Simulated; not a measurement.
# Density-of-states calculation of CdHgTe₂ (part 1 of 2)

CdHgTe₂ (R3m, 4 atoms in the cell), computed with DFT HSE06, scalar-relativistic, plane waves, PAW, no spin polarisation (unnamed code).

The structure derives from a Materials Project entry. Figures and captions count atoms from 1; the log counts them from 0 in places.

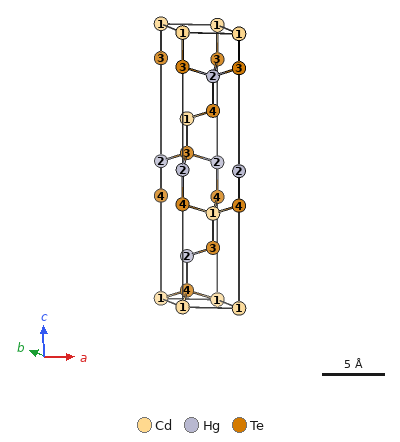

The structure as given in the input (ball-and-stick view of the cell 3 times as large as that of the calculation, set on its symmetry axes, seen slightly off an axis; atoms are numbered from 1 in the order of the input). An atom can appear more than once, as a periodic image.

Summary

| quantity | value |
| --- | --- |
| outcome | converged |
| space group (tolerance 0.01 Å) | R3m (160) |
| electrons treated | 72 |
| free energy | −36045.1396 eV |
| Fermi energy | 7.267 eV |
| gap on the k-point mesh | 0.54 eV |
| pressure | −0.04 GPa |
| largest force (length of the vector) | 0.066 eV/Å |
| hardware | 4 threads of Arm Neoverse V1, 24 GiB of memory available, shared host |
| wall time | 67 s (CPU time 4.1 min) |
| peak memory | 3 GiB |

Warnings of the run: the exchange loop's threshold is looser than advised for the stress; the SCF threshold is looser than advised for the printed stress. Spin–orbit coupling is left out, which matters for Hg.

Input
```yaml
crystal:
  lattice:
    - [2.3248451188, 1.3422499552, 7.575433581]
    - [-2.3248451188, 1.3422499552, 7.575433581]
    - [0.0, -2.6844999103, 7.575433581]
  atoms:
    - { symbol: Cd, position: [0.9997046123, 0.9997046123, 0.9997046123] }
    - { symbol: Hg, position: [0.5000197206, 0.5000197206, 0.5000197206] }
    - { symbol: Te, position: [0.1247371019, 0.1247371019, 0.1247371019] }
    - { symbol: Te, position: [0.6255385652, 0.6255385652, 0.6255385652] }
basis:
  ecutwfc: 420
  ecutrho_ratio: 4
kpoints:
  mp_grid: { grid: [4, 4, 4] }
hamiltonian:
  xc: hse06
scf:
  occupations: { method: gaussian, width: 0.05 }
  n_extra_bands: 15
output:
  forces: true
  stress: true
  eigenvalues: true
  populations: true
  dos: { projected: true, de: 0.02 }
  write_density: true
  write_potential: true
  elf: true
  volumetric_format: npy
```

Launch command:
```bash
dft run input.yaml --threads 4 --pin off --max-ram 8192MiB --backend cpu --events-out ev --progress --plain --runs-dir out
```

Output
```
Warning: output.stress: scf.convergence.dr2_threshold = 1e-7 eV (the SCF's general default) is looser than the 4e-10 eV advised for a printed stress (1e-10 eV for each atom of the cell: 4). What an SCF threshold leaves in a stress goes as its square root, and in the free energy as the threshold itself, and one threshold admits the most on a small cell: of the crystals measured, under no hybrid functional and no lock of the moments, on runs that ended without the residual-converged pass, on stresses that held no estimate of that error, the worst erred by over 100 MPa in a component at 1e-7 eV an atom and by under 5 at 1e-10. Set scf.convergence.dr2_threshold to 4e-10 eV or tighter. The threshold is an SCF's pass mark: one that does not reach it within its budget of iterations ends unconverged, or closes short of it on a stop that the run arms, and scf.convergence.dr2_threshold's page says what that costs each kind of run
Warning: output.stress: scf.exx.energy_threshold = 1e-6 eV is looser than the 4e-8 eV advised for a stress under a hybrid functional (1e-8 eV for each atom of the cell: 4). Every SCF of the exchange loop can meet its threshold on dr2 while the loop round them stops early: no threshold on dr2 bounds what that leaves in the stress. Set scf.exx.energy_threshold to 4e-8 eV or tighter. The threshold is the loop's pass mark: a loop that does not reach it within its budget of cycles ends unconverged, and scf.exx.energy_threshold's page has the law
basis.fft_grid_basis auto: the FFT boxes are laid along the combinations [[1, -1, 0], [0, 1, 0], [0, -1, 1]] of the cell's own vectors, 4.650, 8.037 and 4.650 Å long. The dense box has 32×54×32 points. Along the cell's own vectors, as sized, it would have 54×54×54, 2.85 times as many. Of the 6 symmetry operations that the crystal satisfies within crystal.symmetry.tolerance (time reversal apart; of a slab, those that keep its plane) the dense box along the cell's own vectors carries 6, and the one as laid loses 4 of those. basis.fft_grid_basis: typed keeps the cell's own vectors: state it where this run's energies or levels are differenced outside the engine with another run's, or held beside a run that keeps those vectors. Those combinations have planes normal to reciprocal vector 3, as the cell's own vectors have. Each planar average written beside output.write_density, output.write_potential has a row for each plane of the box: 32. The volumetric files lie along those combinations, not along the cell's own vectors: a cube or XSF file states them, and fields.json those of NumPy files.
scf.n_extra_bands = 15 over 36 filled bands (N_el = 72.0): the run solves 51 bands
Engine: dft, aarch64-unknown-linux-gnu
Pseudopotentials: kind: paw
Pseudopotential: Cd, paw, valence charge 20, recommended cutoff 420 eV (normal), Cd.paw
Pseudopotential: Hg, paw, valence charge 20, recommended cutoff 420 eV (normal), Hg.paw
Pseudopotential: Te, paw, valence charge 16, recommended cutoff 420 eV (normal), Te.paw
Functional definition: HSE06
  parameter a = 0.25
  parameter omega = 0.11/bohr
  exchange = pbe_x - a*pbe_x_sr(omega) + a*exact_x_sr(omega)
  correlation = pbe_c
Crystal: 4 atoms, lattice volume = 141.836 Å³
Basis set: ecut = 420 eV, 2791 PW (Γ), FFT grids on a1−a2, a2, −a2+a3, exchange–correlation on 64×108×64 points (8 copies of the dense FFT grid, shifted against one another)
Bands: 51, of which v1, the nominal top of the filled ones, is band 36 counted from 1 (35 counted from 0)
Symmetry: 6 space group operations
Space group: R3m (ITA 160), of the structure as read, at distance tolerance 5.2e-5 Å
k-points: 13 of 64 (time reversal used)
Non-local potential: Cd, projectors of the file, l = 0: 3, l = 1: 2, l = 2: 2, l = 3: 1
Non-local potential: Hg, projectors of the file, l = 0: 3, l = 1: 2, l = 2: 2, l = 3: 1
Non-local potential: Te, projectors of the file, l = 0: 2, l = 1: 2, l = 2: 2, l = 3: 2
PAW form: soft (Blöchl's): semilocal exchange-correlation on the pseudo side does not see the compensation charge
PAW frozen core: Cd, regenerated for the run's functional, and the local potential with it (the file was generated under x = pbe(κ = 0.804, μ = 0.2195149727645171), c = pbe(β = 0.06672455060314922))
PAW frozen core: Hg, regenerated for the run's functional, and the local potential with it (the file was generated under x = pbe(κ = 0.804, μ = 0.2195149727645171), c = pbe(β = 0.06672455060314922))
PAW frozen core: Te, regenerated for the run's functional, and the local potential with it (the file was generated under x = pbe(κ = 0.804, μ = 0.2195149727645171), c = pbe(β = 0.06672455060314922))
PAW one-centre angular grid: Cd, 590 points (default); XC on 64 Gauss nodes
PAW one-centre angular grid: Hg, 590 points (default); XC on 64 Gauss nodes
PAW one-centre angular grid: Te, 590 points (default); XC on 64 Gauss nodes
Initial density: superposition of atomic densities (neutral atoms: chi_scale 0, normalization atom), corrected by the library's trained network
Initial wavefunctions: pseudopotential atomic-orbital guess
Functional: x = pbe(κ = 0.804, μ = 0.2195149727645171), c = pbe(β = 0.06672455060314922), warm-up for x = pbe(κ = 0.804, μ = 0.2195149727645171) + 0.25 (exact − pbe) at short range (hse, ω = 0.20786987370883472 Å⁻¹), c = pbe(β = 0.06672455060314922); HSE06 as pw.x's `hse` composes it (authors' and Libxc's form: `xc: wpbeh`)
SCF iter   1: F=—  HF=-36028.989832 eV  |F-HF|=—  |Δ(HF+E_count)|=         —  Δρ=1.89e-3  dr2=6.63e-3  ethr=1.77e-3  ⟨swp⟩=13.4  Hψ=3319  notcnv=1
preconditioner: auto → none  [insulator: Δε(μ)=0.782 eV  Ē_g=13.091 eV  σ=0.050 eV  W_gap=0.64  n_scr=28 (ndim 8)  ℏωp=18.7 eV  f_vac=0.199  D(μ)=0.96/eV (n_scr^D=2)]
SCF iter   2: F=—  HF=-36028.988906 eV  |F-HF|=—  |Δ(HF+E_count)|=   9.27e-4  Δρ=4.67e-4  dr2=7.23e-4  ethr=9.21e-6  ⟨swp⟩=3.9  Hψ=1653  notcnv=0  defer=2
SCF iter   3: F=—  HF=-36028.988961 eV  |F-HF|=—  |Δ(HF+E_count)|=   5.56e-5  Δρ=2.37e-4  dr2=1.76e-4  ethr=1.00e-6  ⟨swp⟩=3.2  Hψ=1362  notcnv=0  defer=1
SCF iter   4: F=—  HF=-36028.989010 eV  |F-HF|=—  |Δ(HF+E_count)|=   4.91e-5  Δρ=1.17e-4  dr2=2.03e-5  ethr=2.44e-7  ⟨swp⟩=3.1  Hψ=1192  notcnv=0  defer=1
SCF iter   5: F=—  HF=-36028.989049 eV  |F-HF|=—  |Δ(HF+E_count)|=   3.85e-5  Δρ=5.18e-5  dr2=5.93e-6  ethr=2.81e-8  ⟨swp⟩=3.1  Hψ=1281  notcnv=0  defer=1
iter 6 solved again at ethr=6.42e-10 eV; its pass at ethr=8.23e-9 eV (dr2=4.62e-7 eV) is discarded
SCF iter   6: F=—  HF=-36028.989059 eV  |F-HF|=—  |Δ(HF+E_count)|=   1.03e-5  Δρ=1.82e-5  dr2=4.67e-7  ethr=6.42e-10  ⟨swp⟩=3.0  Hψ=2447  notcnv=0
SCF iter   7: F=—  HF=-36028.989061 eV  |F-HF|=—  |Δ(HF+E_count)|=   2.14e-6  Δρ=5.85e-6  dr2=4.11e-8  ethr=6.42e-10  ⟨swp⟩=3.1  Hψ=1333  notcnv=0
SCF iter   8: F=—  HF=-36028.989062 eV  |F-HF|=—  |Δ(HF+E_count)|=   3.14e-7  Δρ=1.60e-6  dr2=3.43e-9  ethr=5.71e-11  ⟨swp⟩=3.2  Hψ=1369  notcnv=0
SCF iter   9: F=-36028.989062 eV  HF=-36028.989062 eV  |F-HF|=9.46e-11  |Δ(HF+E_count)|=   2.00e-8  Δρ=5.15e-7  dr2=4.06e-10  ethr=4.76e-12  ⟨swp⟩=3.9  Hψ=1466  notcnv=0
SCF 1 converged in 9 iterations: F = -36028.989062 eV  dr2 = 4.06e-10
  greatest PAW one-centre occupation: 1.000 electrons in one spin orbital (limit 2), on the Hg atom at site 1 (counted from 0), in its partial waves of l = 0
Initial density: handed on by an earlier stage of this run
Initial wavefunctions: those handed on with the density
Functional: x = pbe(κ = 0.804, μ = 0.2195149727645171) + 0.25 (exact − pbe) at short range (hse, ω = 0.20786987370883472 Å⁻¹), c = pbe(β = 0.06672455060314922); HSE06 as pw.x's `hse` composes it (authors' and Libxc's form: `xc: wpbeh`)
Exchange kernel: α = 0.2500, screened, ω = 0.2079 Å⁻¹, Wigner–Seitz truncation, v(0) = 1043.7792 eV·Å³, q-mesh 4×4×4, nearest image of the exchange supercell L = 18.60 Å, pair-density grid 27×54×27, without the augmentation charges, whose exchange is taken in its separable form by FFT convolution over the k-point mesh (the finest that the files' search goes to), smooth part of the exact exchange by density-matrix convolution
Frozen-core exchange: fock
iter 1 solved again at ethr=5.16e-5 eV; its pass at ethr=1.00e-1 eV (dr2=3.72e-2 eV) is discarded
SCF iter   1: F=—  HF=-36045.131357 eV  |F-HF|=—  |Δ(HF+E_count)|=         —  Δρ=6.35e-3  dr2=3.93e-2  ethr=5.16e-5  ⟨swp⟩=5.0  Hψ=3275  notcnv=0
preconditioner: auto → none  [insulator: Δε(μ)=0.427 eV  Ē_g=14.908 eV  σ=0.050 eV  W_gap=1.00  n_scr=28 (ndim 8)  ℏωp=18.7 eV  f_vac=0.199  D(μ)=0.00/eV (n_scr^D=0)]
SCF iter   2: F=—  HF=-36045.120415 eV  |F-HF|=—  |Δ(HF+E_count)|=   1.09e-2  Δρ=2.50e-3  dr2=5.89e-3  ethr=4.97e-5  ⟨swp⟩=3.0  Hψ=1458  notcnv=0
SCF iter   3: F=—  HF=-36045.139356 eV  |F-HF|=—  |Δ(HF+E_count)|=   1.89e-2  Δρ=1.72e-3  dr2=2.29e-3  ethr=4.93e-6  ⟨swp⟩=4.1  Hψ=1466  notcnv=0
SCF iter   4: F=—  HF=-36045.138944 eV  |F-HF|=—  |Δ(HF+E_count)|=   4.12e-4  Δρ=5.30e-4  dr2=2.40e-4  ethr=3.00e-6  ⟨swp⟩=3.0  Hψ=1206  notcnv=0
SCF iter   5: F=—  HF=-36045.139300 eV  |F-HF|=—  |Δ(HF+E_count)|=   3.57e-4  Δρ=2.35e-4  dr2=1.98e-4  ethr=2.78e-7  ⟨swp⟩=3.3  Hψ=1370  notcnv=0  defer=1
SCF iter   6: F=—  HF=-36045.139271 eV  |F-HF|=—  |Δ(HF+E_count)|=   2.90e-5  Δρ=1.01e-4  dr2=7.73e-5  ethr=2.68e-7  ⟨swp⟩=3.2  Hψ=1287  notcnv=0
SCF iter   7: F=-36045.139248 eV  HF=-36045.139254 eV  |F-HF|=5.65e-6  |Δ(HF+E_count)|=   1.76e-5  Δρ=3.55e-5  dr2=6.88e-6  ethr=1.01e-7  ⟨swp⟩=2.6  Hψ=1240  notcnv=0  defer=4
SCF 2 stopped early in 7 iterations: F = -36045.139248 eV  dr2 = 6.88e-6
  Residual-converged pass: ⟨swp⟩=4.0  Hψ=1832  notcnv=0  max |occ|·‖R‖ = 5.8e-6 eV (tolerance 6.7e-6 eV)  dr2=6.40e-6  dr2_onsite=1.14e-7  max |Δocc| = 2.5e-18
  greatest PAW one-centre occupation: 1.001 electrons in one spin orbital (limit 2), on the Hg atom at site 1 (counted from 0), in its partial waves of l = 0
hybrid outer 1: dexx = +2.251e-2 eV, tail = 1.72e-4 eV
Exchange kernel: α = 0.2500, screened, ω = 0.2079 Å⁻¹, Wigner–Seitz truncation, v(0) = 1043.7792 eV·Å³, q-mesh 4×4×4, nearest image of the exchange supercell L = 18.60 Å, pair-density grid 27×54×27, without the augmentation charges, whose exchange is taken in its separable form by FFT convolution over the k-point mesh (the finest that the files' search goes to), smooth part of the exact exchange by density-matrix convolution
Frozen-core exchange: fock
SCF iter   1: F=—  HF=-36045.139577 eV  |F-HF|=—  |Δ(HF+E_count)|=         —  Δρ=5.25e-5  dr2=2.95e-6  ethr=1.19e-6  ⟨swp⟩=6.0  Hψ=1598  notcnv=0
preconditioner: auto → none  [insulator: Δε(μ)=0.542 eV  Ē_g=14.850 eV  σ=0.050 eV  W_gap=1.00  n_scr=28 (ndim 8)  ℏωp=18.7 eV  f_vac=0.200  D(μ)=0.00/eV (n_scr^D=0)]
SCF iter   2: F=—  HF=-36045.139576 eV  |F-HF|=—  |Δ(HF+E_count)|=   6.58e-7  Δρ=1.92e-5  dr2=3.57e-7  ethr=3.90e-9  ⟨swp⟩=3.1  Hψ=1587  notcnv=0
SCF iter   3: F=—  HF=-36045.139577 eV  |F-HF|=—  |Δ(HF+E_count)|=   5.35e-7  Δρ=6.34e-6  dr2=9.92e-8  ethr=3.59e-10  ⟨swp⟩=4.7  Hψ=1536  notcnv=0  defer=14
SCF iter   4: F=—  HF=-36045.139577 eV  |F-HF|=—  |Δ(HF+E_count)|=   2.38e-8  Δρ=1.66e-6  dr2=3.17e-9  ethr=1.21e-10  ⟨swp⟩=3.6  Hψ=1340  notcnv=0  defer=2
SCF iter   5: F=—  HF=-36045.139577 eV  |F-HF|=—  |Δ(HF+E_count)|=   4.27e-9  Δρ=8.19e-7  dr2=1.11e-9  ethr=3.62e-12 (applied; sched 3.55e-12)  ⟨swp⟩=5.0  Hψ=1805  notcnv=0  defer=11
SCF iter   6: F=-36045.139577 eV  HF=-36045.139577 eV  |F-HF|=1.46e-11  |Δ(HF+E_count)|=  2.62e-10  Δρ=1.73e-7  dr2=4.93e-11  ethr=2.44e-12 (applied; sched 1.39e-12)  ⟨swp⟩=3.4  Hψ=1208  notcnv=0  defer=1
SCF 3 converged in 6 iterations: F = -36045.139577 eV  dr2 = 4.93e-11
  Residual-converged pass: ⟨swp⟩=4.0  Hψ=1463  notcnv=0  max |occ|·‖R‖ = 2.6e-7 eV (tolerance 2.7e-7 eV)  dr2=5.03e-11  dr2_onsite=6.06e-12  max |Δocc| = 7.1e-22
```
